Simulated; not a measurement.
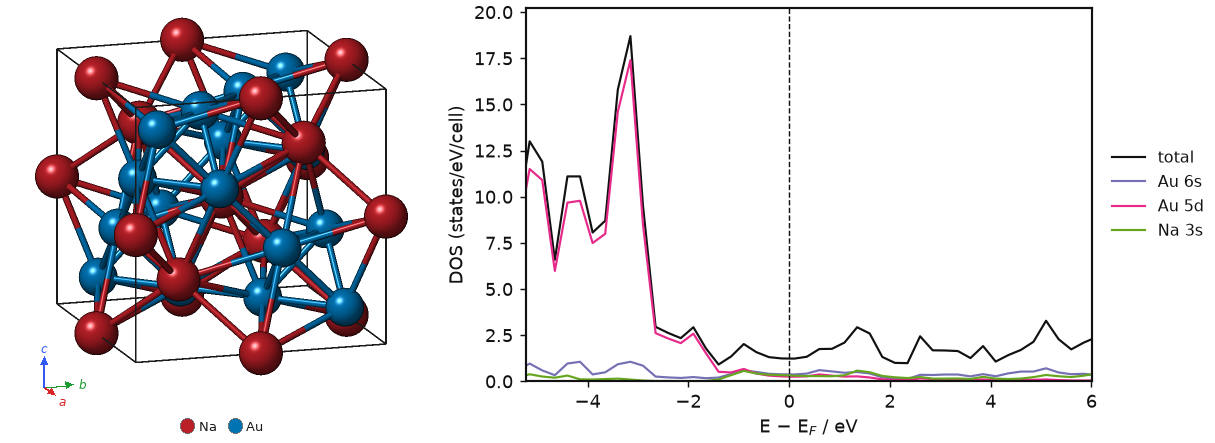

Density of states of NaAu2, space group Fd-3m, 6 atoms in the cell, beside the structure. Level of theory: DFT with PBE, PAW plane waves, no spin polarisation, 6×6×6 k mesh, 420 eV cutoff, cold smearing of 0.013 eV. Energies are counted from the Fermi level. The partial curves are projected on Löwdin-orthogonalised atomic shells; they sum to less than the total at higher energies, where shells without a projector contribute.

It is a metal. The density of states at the Fermi level is about 1.2 per eV and cell (mean within 0.25 eV), or 0.21 per atom. By projected weight, the states within 0.3 eV of the Fermi level are Au 6s (40 %), Na 3s (35 %) and Au 5d (25 %); the projections cover about 75 % of the total there. The tallest peak in the window is at −3.2 eV; by projected weight it is Au 5d almost alone.

The cell is at 6 GPa in this functional. Spin-orbit coupling is left out, which matters for Au.

The run behind this (6 atoms in its input) took 36 s (wall time) on one thread (processor not recorded). The program was a development build.
